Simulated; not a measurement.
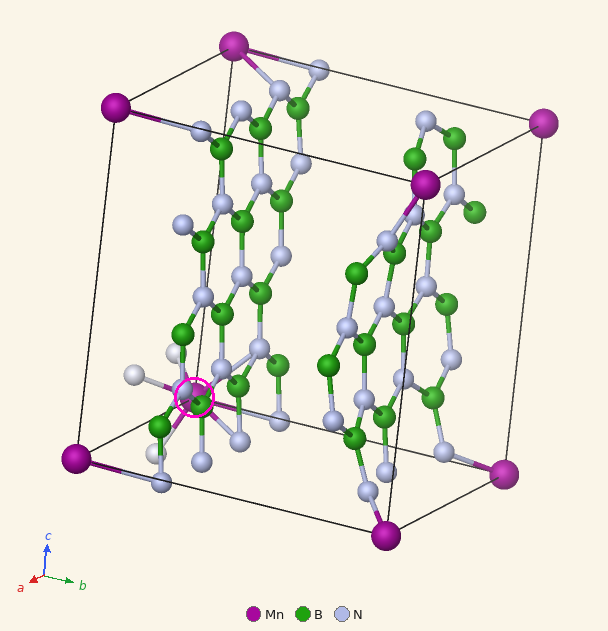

View slightly off an axis, drawn as a ball-and-stick model. Atoms at the boundary of the cell (the run's own, in a reduced setting) (the box) are drawn once for each face, edge or corner they touch. The neighbours of the ringed atom that lie outside the box are added in fainter colours.

Lattice: a = 7.505 Å, b = 8.224 Å, c = 9.025 Å, α = 97.26°, β = 106.13°, γ = 117.14°.

The composition is MnB23N24.

Question: What surrounds each B atom?

Answer: Each B has three N in a trigonal planar arrangement at about 1.4 Å.

Question: Does the bonding give isolated units, chains, sheets or a framework?

Answer: The contacts within bonding distance build MnB23N24 layers parallel to (010).

The model was built from a structure listed in the Materials Project, repeated into a supercell with a point defect put in. The atoms were relaxed in a fixed cell with the program, DFT, PBE, plane-wave PAW, scalar-relativistic.

Cost: the run behind this (48 atoms in its input) needed 32 min (wall time) on 4 threads of Arm Neoverse V1. The command was `dft run input.yaml --threads 4 --pin off --max-ram 8192MiB --backend cpu --events-out ev --progress --plain --runs-dir out`. The host was shared, and the program was a development build.
